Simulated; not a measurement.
# Calculations on BP

## 1. Relaxation

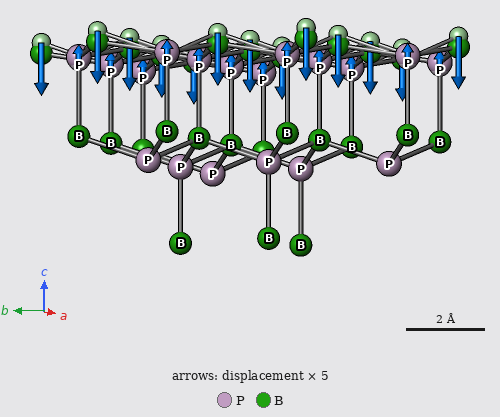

A relaxation of a slab of composition BP (cut from the F-43m phase). The starting structure is drawn faded, the final one solid; blue arrows show the displacements, magnified 5 times.

The picture is a ball-and-stick view of the atoms within 5.8 Å of the atom that moves most (axes of the 2 × 3 repeat of the cell, outlined in the plane, without the vacuum), seen from a free direction.

Case: (1 1 1) slab, atoms relaxed. The slab is the (1 1 1) face of BP.

Level of theory: DFT PBEsol, scalar-relativistic, plane waves, PAW. Set-up: plane-wave cutoff 420 eV; k-point mesh 9 × 9 × 1; occupations gaussian; smearing width 0.05 eV; no spin polarisation; dipole correction; atoms relaxed in a fixed cell; force threshold 0.02 eV/Å; at most 60 steps.

Q: Which element moves most?

A: Boron: up to 0.28 Å, against 0.12 Å for phosphorus.

Q: Describe the change and its energy.

A: Over 5 accepted moves (6 points after the start) the energy falls by 0.437 eV per cell of the calculation. Largest force component: 2.5 eV/Å at the start, 0.0012 eV/Å at the end. The line search rejected the trial step at point 2 of the run, counted from 0. The atom that moves furthest relative to the structure's centre is a B atom (0.28 Å along the normal (−c)). Largest moves by element: B 0.28 Å, P 0.12 Å. The cell stays as it was. Some distances before and after: B–P 1.957 → 1.869 Å, B–P 1.957 → 2.042 Å, B–P 1.957 → 1.965 Å. Among the angles between lasting bonds that change: B–P–B 109.5° → 99.0°, B–P–B 109.5° → 117.6°, P–B–P 109.5° → 117.6°. The run took roughly 70 core-seconds on a shared host.

## 2. Relaxation

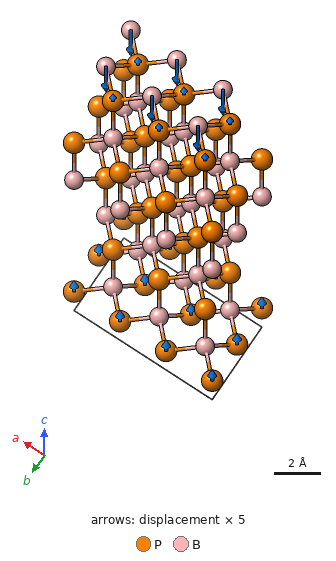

This is a relaxation of a slab of composition BP. The starting structure is drawn; blue arrows show the displacements, 5 times their true length.

The picture is a ball-and-stick view of the 3 × 2 repeat of the cell, outlined in the plane, without the vacuum, seen from a free direction.

Method: DFT PBEsol, scalar-relativistic, plane waves, PAW; settings changed.

The input:
```yaml
crystal:
  lattice:
    - [3.1962448201, 0.0, 0.0]
    - [-1.5981224101, 2.7680292109, 0.0]
    - [0.0, 0.0, 26.0913226116]
  atoms:
    - { symbol: P, position: [0.0, 0.0, 0.2874518901] }
    - { symbol: B, position: [0.3333333333, 0.6666666667, 0.3124575501] }
    - { symbol: P, position: [0.3333333333, 0.6666666667, 0.3874745301] }
    - { symbol: B, position: [0.6666666667, 0.3333333333, 0.41248019] }
    - { symbol: P, position: [0.6666666667, 0.3333333333, 0.48749717] }
    - { symbol: B, position: [0.0, 0.0, 0.51250283] }
    - { symbol: P, position: [0.0, 0.0, 0.58751981] }
    - { symbol: B, position: [0.3333333333, 0.6666666667, 0.6125254699] }
    - { symbol: P, position: [0.3333333333, 0.6666666667, 0.6875424499] }
    - { symbol: B, position: [0.6666666667, 0.3333333333, 0.7125481099] }
kpoints:
  mp_grid: { grid: [9, 9, 1] }
hamiltonian:
  xc: pbesol
scf:
  occupations: { method: gaussian, width: 0.05 }
output:
  forces: true
  eigenvalues: true
relax:
  adjacent_minimum: "off"
  f_tol: 0.02
  max_steps: 60
efield:
  axis: 3
  dipole_correction: true
  ramp_width: 0.04
accuracy: medium
```

Run as
```bash
dft run input.yaml --threads 1 --pin off --max-ram 3072MiB --backend cpu --events-out ev --progress --plain --runs-dir out
```

**Which element moves most?**

Boron: up to 0.28 Å, against 0.12 Å for phosphorus.

**What happened in the run?**

After 5 accepted moves (6 points after the start) the energy has fallen by 0.437 eV per cell of the calculation. The largest force component goes from 2.5 to 0.0012 eV/Å. The line search rejected the trial step at point 2 of the run, counted from 0. The largest move relative to the structure's centre is that of B10, 0.28 Å along the normal (−c). By element the largest moves are B 0.28 Å, P 0.12 Å. The lattice vectors keep their values. Among the contacts that change: P9–B10 1.957 → 1.869 Å, B8–P9 1.957 → 2.042 Å, P1–B2 1.957 → 1.919 Å, B2–P3 1.957 → 1.982 Å. Bond angles that change, for instance: B8–P9–B10 109.5° → 99.0°, P9–B10–P9 109.5° → 117.6°, B10–P9–B10 109.5° → 117.6°. The run took about 60 core-seconds on a shared host.

## 3. A change

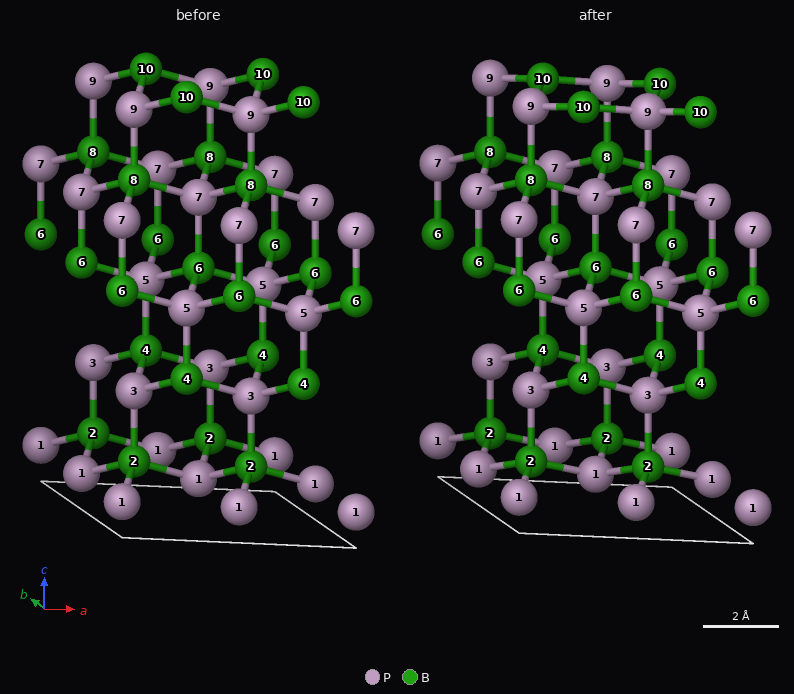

Left: a (1 1 1) slab of BP as cut from the relaxed bulk. Right: the same structure after one change, at the same scale. A ball-and-stick model of the 2 × 2 repeat of the cell, outlined in the plane, without the vacuum, seen slightly off an axis.

These are results of DFT PBEsol, scalar-relativistic, plane waves, PAW, not measurements. Settings: plane-wave cutoff 420 eV; occupations gaussian; no spin polarisation. The k-mesh is chosen for each cell (10×10×10, 9×9×1). Smearing widths differ between the runs.

The atoms of the slab are relaxed at the bulk's in-plane cell.

**How do the computed properties respond?**

The surface energy (mean of the two faces) falls from 3.08 to 2.68 J/m². The top spacing, between the B and P planes, goes from 0.65 to 0.29 Å (−55.0 %), the bottom one (P to B) from 0.65 to 0.53 Å (−19.4 %). The cell doesn't change. B10 moves most relative to the structure's centre: 0.28 Å along the normal (−c). By element the largest moves are B 0.28 Å, P 0.12 Å. Near-neighbour distances before and after: B–P 1.957 → 1.869 to 2.042 Å.
